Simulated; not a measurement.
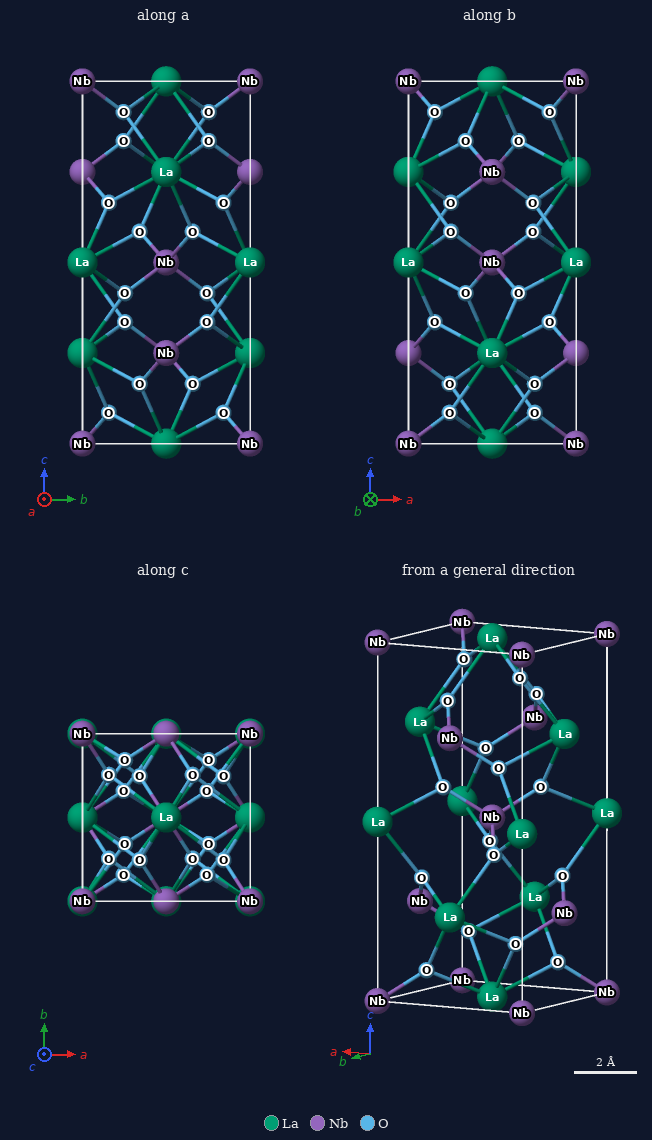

The image is a ball-and-stick drawing of a crystal, viewed along the a axis, along the b axis, along the c axis and from a general direction. One conventional unit cell is outlined, and atoms on its boundary appear in each equivalent place.

### Read off the composition.

LaNbO4. The cell holds 4 La, 4 Nb, 16 O, counting shared atoms by their share.

### Lattice type?

Body-centred tetragonal.

### Describe the environment of the O atoms.

Two La and one Nb (about 2.5 Å to La, 1.9 Å to Nb).

### How do the bonded atoms link up through the crystal?

The bonds build a three-dimensional framework.

Origin of the cell: a structure as deposited in the Crystallography Open Database. Cell shown after relaxation with the program, DFT, PBE, plane waves, PAW.

Time and hardware: the PBE relaxation behind this (12 atoms in its input) took 44 s (wall time) on 4 threads of Intel Xeon Platinum 8488C (Sapphire Rapids), with a peak memory of 0.88 GiB. The host was shared with other jobs. The program was a development build.
